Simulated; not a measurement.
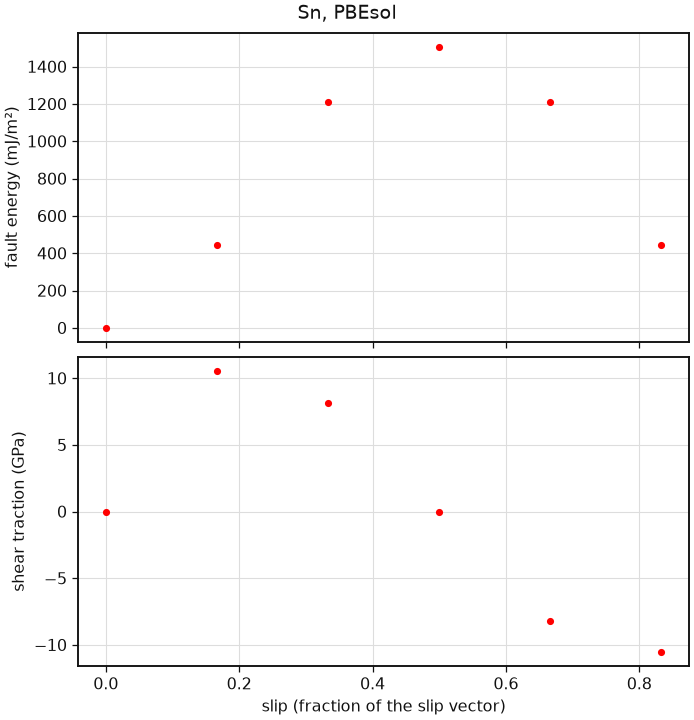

The figure shows the fault energy and shear traction against slip for Sn, space group I4_1/amd (No. 141).

The given structure:
```
CELL_PARAMETERS angstrom
0.00000 0.00000 -3.17397
-2.90990 -2.90990 -1.58699
-11.63960 11.63960 0.00000
ATOMIC_POSITIONS crystal
Sn 0.50000 0.50000 0.31250
Sn 0.00000 0.50000 0.06250
Sn 0.50000 0.50000 0.81250
Sn 0.00000 0.50000 0.56250
Sn 0.50000 0.00000 0.18750
Sn 0.00000 0.00000 0.93750
Sn 0.50000 0.00000 0.68750
Sn 0.00000 0.00000 0.43750
```

How it was computed, with an electronic-structure code: rigid slide of a crystal across a plane by tilting cell vector c, one fault a cell, unrelaxed, by plane-wave density functional theory with PAW datasets, free energies less that of the undisturbed cell; scalar-relativistic. Level: PBEsol, no spin polarisation.

wave cutoff 420 eV; k mesh 20×14×4; occupations Gaussian; smearing width 0.15 eV; k shift (0, 0, 0) (mesh steps); start relaxed; height of the cut 0 (fraction of cell vector c); slip vector (1, -1) (multiples of cell vectors a and b).

The points at slip 0.6667 and 0.8333 follow from computed ones by symmetry.

The point at slip 0.0833 is left out of the plot. What does the calculation give there?

```tsv
slip (fraction of the slip vector)	fault energy (mJ/m²)	shear traction (GPa)
0.0833	122.9	6.46
```

Timing: 5 of the runs behind this (PBEsol single point; inputs of 8 atoms) took 4.2 to 8.2 min of wall time each (median 5.9 min), on 2 threads of Arm Neoverse N1. Launch command: `dft run input.yaml --threads 2 --pin off --max-ram 5120MiB --backend cpu --events-out ev --progress --plain --runs-dir out`. The hosts were shared with other jobs. The program was a development build.
